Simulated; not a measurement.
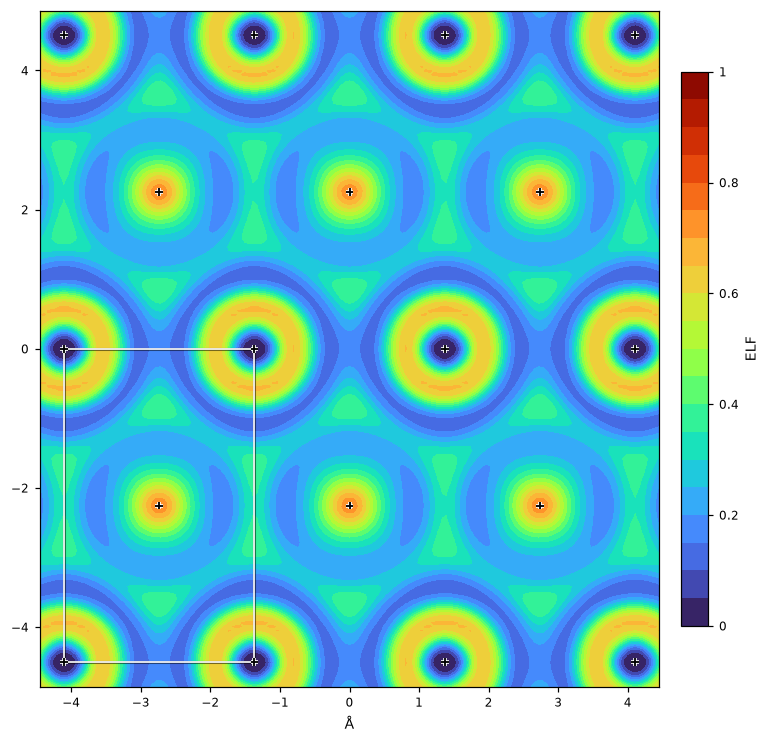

The electron localisation function on a plane through atoms (crosses mark nuclei in the plane).

Theory: DFT, LDA, PAW with the program's default frozen-core files, scalar-relativistic.

Candidates:
A. Mn, a = 2.47 Å, b = 2.47 Å, c = 4.27 Å, α = 90.00°, β = 73.22°, γ = 60.00°. Space group Fm-3m; computed pressure about −15 GPa in this cell; the program warned that a starting moment wasn't kept; spin-polarised, but the moments vanished.
B. TiNi, a = 2.74 Å, b = 2.74 Å, c = 3.58 Å, α = 90.00°, β = 90.00°, γ = 90.00°. Space group P4/mmm; a cell that goes back to a database of computed crystals (as listed there, or changed since), not necessarily the ambient phase; computed pressure about −12 GPa in this cell; spin-polarised.

Which candidate gave the map?

Candidate B: TiNi on the (011̄) plane of the conventional cell, which holds Ti and Ni. Ti–Ni (2.64 Å): the ELF is about 0.25 at the midpoint: no shared electron pair shows on this line. Ti–Ti (2.74 Å): the ELF is about 0.20 at the midpoint (no shared electron pair shows on this line).

Of two timed runs behind this (inputs of 2 atoms), the shorter took 16 s of wall time and the longer 52 s, on one thread of Arm Neoverse N1 or Arm Neoverse V1. Launch command: `dft run input.yaml --threads 1 --pin off --max-ram 3072MiB --backend cpu --events-out ev --progress --plain --runs-dir out`. The hosts were shared with other jobs. The program was a development build.
